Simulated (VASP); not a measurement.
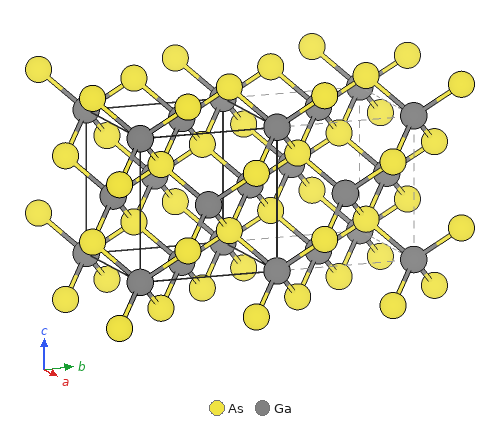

System GaAs (space group F-43m, No. 216); source of the atomic positions: the geometry relaxed with VASP Kohn-Sham DFT of a periodic cell, PBE, VASP PAW PBE potentials, hard in VASP.

Bonds are taken as As–Ga below 2.8 Å; no other contact counts. Simplification: prune 0- and 1-connected atoms, fold 2-connected ones into links.

Q: What kind of net remains, and which atoms are its nodes?

A: A uninodal 4-connected, three-periodic net: As and Ga are 4-connected nodes.

Q: Name the underlying net.

A: It is the dia net, known from diamond, zinc blende and cristobalite.

Q: Is the net interpenetrated?

A: It is a single net, without interpenetration.

Q: Give the first six terms of the coordination sequence (nodes one, two, three … edges away).

A: As and Ga: 4, 12, 24, 42, 64, 92.

Q: How many nodes does the smallest cycle have?

A: Six.

The simplified net, drawn on the atoms' positions. Nodes are coloured by element. Edges to nodes outside the piece are drawn as stubs.

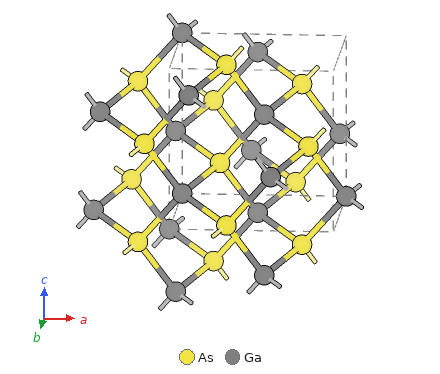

Cost: the PBE cell relaxation behind this (2 atoms in its input) took 54 s of wall time on one MPI rank of Intel Xeon 6975P-C (Granite Rapids). Launch command: `mpirun -np 1 vasp_std > vasp.out`. The host was shared with other jobs.
